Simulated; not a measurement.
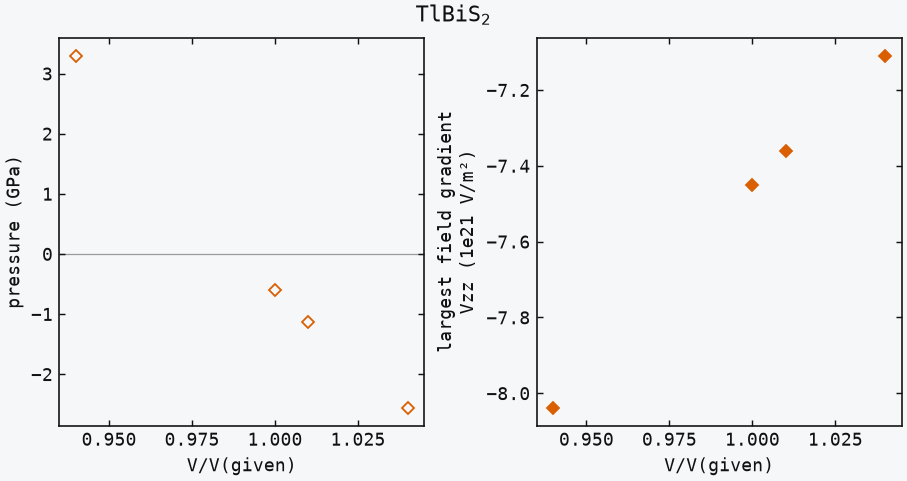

The picture above shows the pressure and largest field gradient Vzz against V/V(given) for TlBiS₂, space group R-3m (No. 166).

Cell as given: a = 7.666 Å, b = 7.666 Å, c = 7.666 Å, α = 31.05°, β = 31.05°, γ = 31.05°; 4 atoms.

Computed with an electronic-structure code: periodic Kohn-Sham DFT of a crystal at fixed atoms, scaled to the stated factor times the given cell; pressure positive in compression. Level: PBEsol, no spin-orbit coupling.

| setting | value |
| --- | --- |
| method | all-electron PAW |
| relativity | scalar |
| k mesh | 8×8×8 |
| occupations | Fermi–Dirac |
| smearing width | 0.03 eV |
| nucleus | Gaussian |

V(given) is 26.59 Å³/atom.

The point at V/V(given) 0.98 is left out of the plot. What does the calculation give there?

```tsv
V/V(given)	pressure (GPa)	largest field gradient Vzz (1e21 V/m²)
0.98	0.566	-7.635
```

Keep in mind: field gradient without spin-orbit coupling on heavy atoms; no spin-orbit coupling on heavy atoms; small gap, it may come from the mesh; the atomic fractions, and in a volume scan the shape, are frozen while scaling, which makes layered, chain and framework solids too stiff.

Run times: 5 timed runs behind this (inputs of 4 atoms) took 21 to 37 s of wall time each (median 22 s), on one thread of Arm Neoverse V2. Launch command: `dft run input.yaml --threads 1 --pin off --max-ram 4096MiB --backend cpu --events-out ev --progress --plain --runs-dir out`. The hosts were shared, so the times are rough. The program was a development build.
